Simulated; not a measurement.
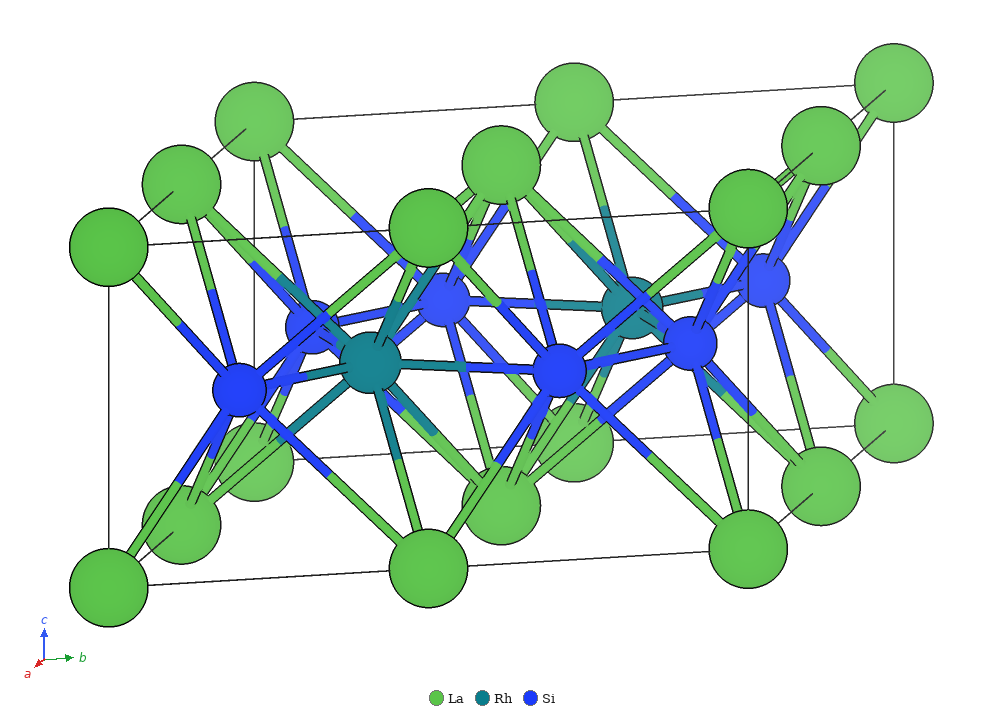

We look at a ball-and-stick model of the crystal slightly off an axis. The conventional unit cell is drawn as a box.

Read off the composition.

Answer. La2Si3Rh. The cell holds 4 La, 6 Si, 2 Rh, counting shared atoms by their share.

What lattice type does the structure have?

Answer. Primitive hexagonal.

What is the Hermann-Mauguin symbol of the space group?

Answer. P6/mmm (No. 191), with La on 1a, La on 3f, Rh on 2d and Si on 6m.

Describe the connectivity.

Answer. The bonds build a three-dimensional framework.

Starting structure: a structure listed in the Materials Project, with elements exchanged, so it need not be a known form of the compound. Earlier steps of the study may have refined or changed the cell and positions. It went into a calculation with the program.

The PBEsol single point behind this (12 atoms in its input) took 2.1 s on 8 threads of Arm Neoverse V2, with a peak memory of 1.2 GiB. The host was shared, so the time is rough. The program was a development build.
